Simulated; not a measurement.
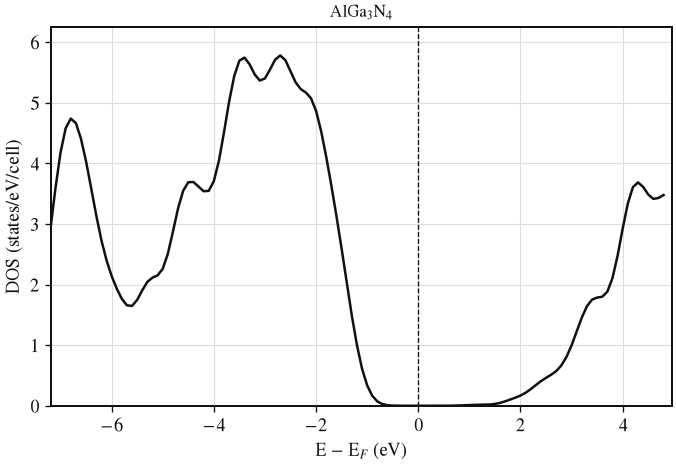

Density of states. Energies are counted from the Fermi level. The DOS curve is built from the levels of the k mesh with Gaussians 0.55 eV wide, which also blur the band edges; ripples of that width can come from the mesh.

The material is AlGa$_{3}$N$_{4}$, space group P-43m, 8 atoms in the cell, relaxed with r2SCAN; cubic a = 4.465 Å.

Method: PBE, built-in PAW set, no spin polarisation, no spin-orbit coupling, 6×6×6 k mesh, 420 eV cutoff.

> Metal or insulator, going by the density of states?

There is a gap; over the k points computed it is 2.36 eV (direct to within 0.02 eV).

LDA, GGA and most meta-GGA functionals understate gaps. The cell is at 6 GPa in this functional. The cell comes from a database of computed structures, and whether it is the stable form of this composition wasn't checked.

Run time: the PBE band structure behind this (8 atoms in its input) took 7.4 s of wall time on 4 threads of Arm Neoverse N1, with a peak memory of 0.44 GiB. The host was shared, and the program was a development build.
